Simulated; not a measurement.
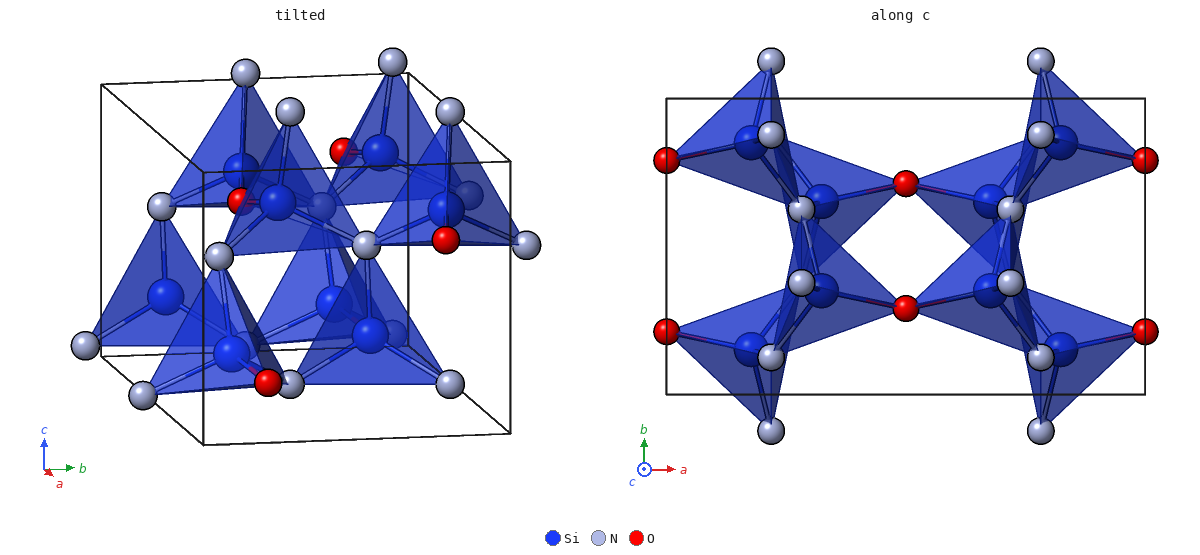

We look at a polyhedral model of the crystal slightly off an axis and along the c axis. One conventional unit cell is framed, with atoms on its boundary repeated. Some neighbours outside the box are added.

Si$_{2}$N$_{2}$O, space group Cmc2_1 (No. 36), a = 8.887 Å, b = 5.500 Å, c = 4.856 Å, α = 90.00°, β = 90.00°, γ = 90.00°. It goes back to a structure listed in the Materials Project. Earlier steps of the study, as a rule a relaxation of our own, may have changed the cell and positions, so they can lie some per cent off the listed ones. The program was used for an electronic-structure calculation on it.

This one geometry was computed with an electronic-structure code (DFT, plane waves, PAW) at four levels of theory: HSE06, PBE0, PBE and r2SCAN. It was relaxed beforehand with r2SCAN.

Q: Which level gives the highest pressure at this volume, and what does that say about its equilibrium volume?

A: Highest: PBE (5.3 GPa), which points to the largest equilibrium volume. Lowest, with the smallest volume: HSE06 (-0.2 GPa), PBE0 (-0.4 GPa) and r2SCAN (0.0 GPa). Levels within 0.5 GPa of each other can't be told apart.

Q: How does the band gap change with the level of theory?

A: PBE: a gap of 5.11 eV, direct; r2SCAN: a gap of 5.61 eV, direct; HSE06: a gap of 6.61 eV, direct; PBE0: a gap of 7.36 eV, direct.

Q: Collect the results in a table.

A:
| level | cutoff (eV) | k-mesh of the run's cell | gap (eV) | pressure (GPa) |
| --- | --- | --- | --- | --- |
| HSE06 | 420 | 4×4×4 | 6.61 | -0.2 |
| PBE0 | 420 | 4×4×4 | 7.36 | -0.4 |
| PBE | 420 | 6×6×6 | 5.11 | 5.3 |
| r2SCAN | 500 | 6×6×6 | 5.61 | 0.0 |

Gaps are taken on the k-mesh, the band path or extra points of each run.

Wall time of the runs with 10 atoms in the input: PBE band structure, 3.3 s; r2SCAN single point, 4.5 s; HSE06 single point, 40 s; PBE0 single point, 41 s. They ran on 4 threads of AMD EPYC 9B45 (Zen 5). Launch command: `dft run input.yaml --threads 4 --pin off --max-ram 6451MiB --backend cpu --events-out ev --progress --plain --runs-dir out`. Each time covers all that its run computed. The hosts were shared with other jobs. The program was a development build.
